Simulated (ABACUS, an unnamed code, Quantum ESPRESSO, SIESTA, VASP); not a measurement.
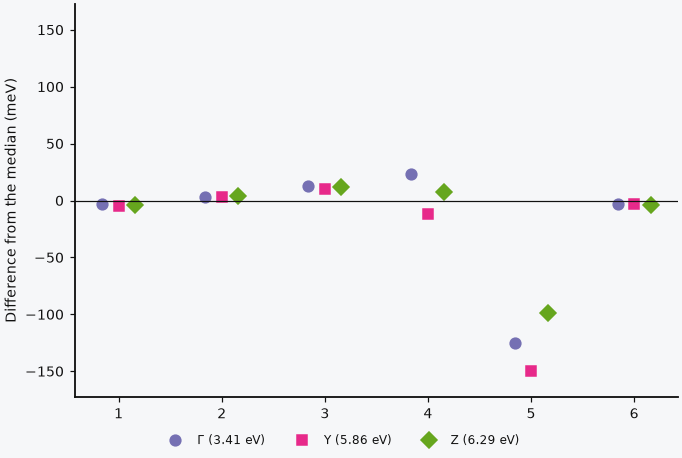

Lowest conduction level at each named k point, counted from the valence-band top at Γ, for GaHO₂, space group Pmn2_1 (No. 31), 8 atoms in the cell; a = 2.96 Å, b = 4.33 Å, c = 4.90 Å, α = 90.00°, β = 90.00°, γ = 90.00°. Six runs by five programs used PBE (no spin polarisation, no spin-orbit coupling) on the same cell and 9×6×6 k mesh. The plot shows each result less the median of the plane-wave and all-electron runs, which the legend gives. In reduced coordinates of the cell that was run, Y is (0, 0.5, 0) and Z is (0, 0, 0.5). The cell is at 8 GPa in the unnamed code.

> The programs are ABACUS LCAO, the unnamed code, unnamed-code LAPW, Quantum ESPRESSO, SIESTA and VASP. Which number lies farthest out, and which program is it likely to be?

Number 5, off by −150 meV at Y; it is SIESTA (local basis). The numbers: 1 Quantum ESPRESSO; 2 the unnamed code; 3 unnamed-code LAPW; 4 ABACUS LCAO; 5 SIESTA; 6 VASP.

The plane-wave and all-electron programs (unnamed code, VASP, unnamed-code LAPW and Quantum ESPRESSO) agree within 17 meV at these points. SIESTA departs by up to −150 meV (at Y) and ABACUS LCAO departs by up to +23 meV (at Γ).

| program | kind | valence electrons | Γ (eV) | Y (eV) | Z (eV) |
| --- | --- | --- | --- | --- | --- |
| Quantum ESPRESSO | plane waves | 52 | 3.406 | 5.851 | 6.286 |
| unnamed code | plane waves | 52 | 3.412 | 5.859 | 6.294 |
| unnamed-code LAPW | all-electron | – | 3.422 | 5.866 | 6.302 |
| ABACUS LCAO | local basis | 52 | 3.432 | 5.844 | 6.297 |
| SIESTA | local basis | 52 | 3.284 | 5.706 | 6.191 |
| VASP | plane waves | 52 | 3.406 | 5.853 | 6.286 |

Settings. SSSP 1.3 efficiency PBE, 952 eV cutoff, Fermi-Dirac smearing of 0.05 eV (Quantum ESPRESSO 7.5). Unnamed-code PAW, 420 eV cutoff, Fermi-Dirac smearing of 0.05 eV (unnamed code). all-electron LAPW, Fermi-Dirac smearing of 0.05 eV (unnamed code). PseudoDojo NC SR 0.4.1 PBE standard, DZP LCAO (the cutoffs set its grid) basis, Fermi-Dirac smearing of 0.05 eV (ABACUS). PseudoDojo 0.4 standard (PBE files), Fermi-Dirac smearing of 0.05 eV (SIESTA). VASP PAW PBE potentials, release 64 (Ga_d, O, H), 520 eV cutoff, Fermi-Dirac smearing of 0.05 eV (VASP).

LDA, GGA and most meta-GGA functionals understate gaps. The cell comes from a database of computed structures, and whether it is the stable form of this composition wasn't checked. SIESTA and ABACUS LCAO: the basis of atomic orbitals isn't converged, which shifts gaps and empty levels. ABACUS LCAO: the atomic orbitals were generated for these runs and aren't a published set.

Wall time of the runs with 8 atoms in the input: PBE single point in the unnamed code (2 runs), 3 s to 2.1 min each on 4 threads. They ran on various Arm Neoverse and Intel Xeon processors. The hosts were shared, so the times are rough. The unnamed code was a development build.
